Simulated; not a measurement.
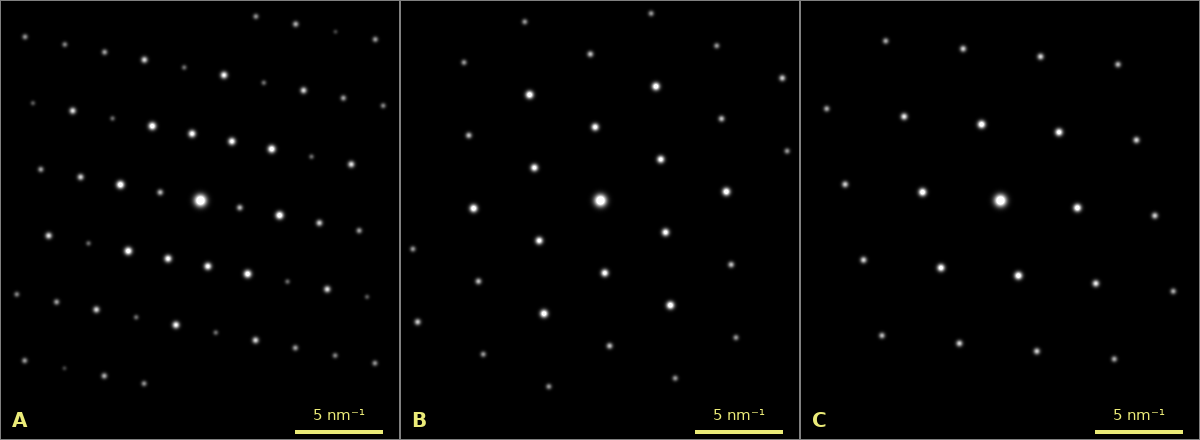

Kinematic electron diffraction patterns (300 kV, B = 0.5 Å², same scale, each along a low-index zone) of three structures of composition Ir, each relaxed at zero pressure with DFT PBE, scalar-relativistic, plane waves, PAW.

The structures (standard cells):
1. P6_3/mmc (No. 194), a = 2.747 Å, c = 4.458 Å (hexagonal axes), 2 atoms; started from a database entry (measured or computed)
2. Fm-3m (No. 225), a = 3.871 Å, 4 atoms; generated start, possibly hypothetical
3. I4/mmm (No. 139), a = 2.734 Å, c = 8.584 Å, 4 atoms; generated start, possibly hypothetical

Which pattern belongs to which structure, and along which zone?

A is structure 3 along [100] or an equivalent direction: centred rectangular net of 0 0 2 at d = 4.29 Å and 0 1 1 at d = 2.61 Å, 72.3° apart. B is structure 1 along [001]: hexagonal net of 1 -1 0 at d = 2.38 Å and 1 0 0 at d = 2.38 Å, 60.0° apart. C is structure 2 along [110] or an equivalent direction: centred rectangular net of -1 1 -1 at d = 2.23 Å and -1 1 1 at d = 2.23 Å, 70.5° apart.

Rank the structures by their computed energy.

Structure 2 (Fm-3m, 14.50 Å³ an atom) is the lowest of these; structure 1 (P6_3/mmc, 14.56 Å³ an atom) lies about 75 meV an atom higher; structure 3 (I4/mmm, 16.04 Å³ an atom) lies about 380 meV an atom higher. These are static energies at 0 K; other structures, not shown, may lie lower still.

Time and hardware: 3 timed runs behind this (PBE cell relaxation) took 23 s to 3.9 min of wall time each, on one thread (processor not recorded). The program was a development build.
